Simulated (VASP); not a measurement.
System: CaH₂O₂, space group P-3m1, 5 atoms in the cell; a = 3.589 Å, c = 4.911 Å (hexagonal axes). Starting point: LDA, VASP PAW LDA potentials, release 64 (Ca_sv_GW, O_GW, H_GW), no spin polarisation, no spin-orbit coupling, 4×4×4 k mesh, 500 eV cutoff, Gaussian smearing of 0.01 eV (VASP). Many-body step: G0W0 with GW iterations 1, cutoff of the response function 150 eV, frequency points 50 and empty bands 228.

In LDA the smallest gap over these k points is 3.95 eV, with direct gaps of 3.95 eV at Γ, 5.62 eV at A and 6.47 eV at M.

What does G0W0 give?

Over the k points that were corrected, the smallest gap goes from 3.95 eV in LDA (direct at Γ) to 6.64 eV in G0W0 (direct at Γ), a change of +2.69 eV (+68 %). Counted from the valence top, the lowest empty level moves by +2.69 eV at Γ, +2.84 eV at A and +3.48 eV at M; over the 13 points that were corrected the shifts run from +2.69 to +3.82 eV: a spread of 1.13 eV on a mean of 3.17 eV, so one scissor shift doesn't describe this level. At (0.25, 0.25, 0.50) two empty levels change order: the one that is lowest in LDA moves by +3.72 eV. The top filled level also moves against the valence top, by −0.11 eV at (0.25, 0.25, 0.50). The quasiparticle weight (renormalisation factor) lies between 0.76 and 0.84 for the top filled and first empty levels.

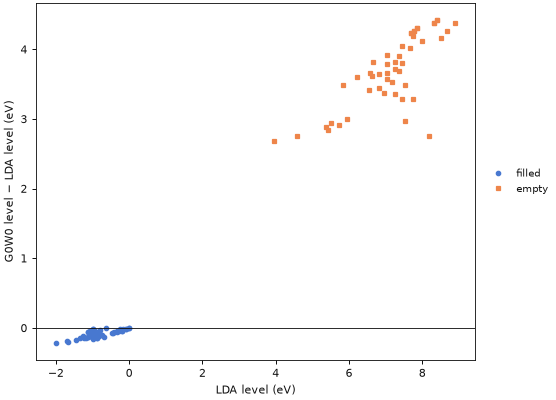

Change of each level from LDA to G0W0 against its LDA energy, both sets counted from their own valence top. Levels over 8 eV under the top or 5 eV above the conduction bottom aren't drawn.

| k point | LDA direct gap (eV) | G0W0 direct gap (eV) |
| --- | --- | --- |
| Γ | 3.95 | 6.64 |
| A | 5.62 | 8.50 |
| M | 6.47 | 9.96 |

The k mesh is coarse (spacing up to 0.51 Å⁻¹), so the values aren't converged. Bands, screening cutoff and mesh are small and nothing is extrapolated, so the quasiparticle values aren't converged.

Run time: the VASP run behind this (5 atoms in its input) took 1.8 min on 4 MPI ranks of Intel Xeon 6975P-C (Granite Rapids). Launch command: `mpirun -np 4 vasp_std > vasp.out`. The host was shared, so the time is rough.
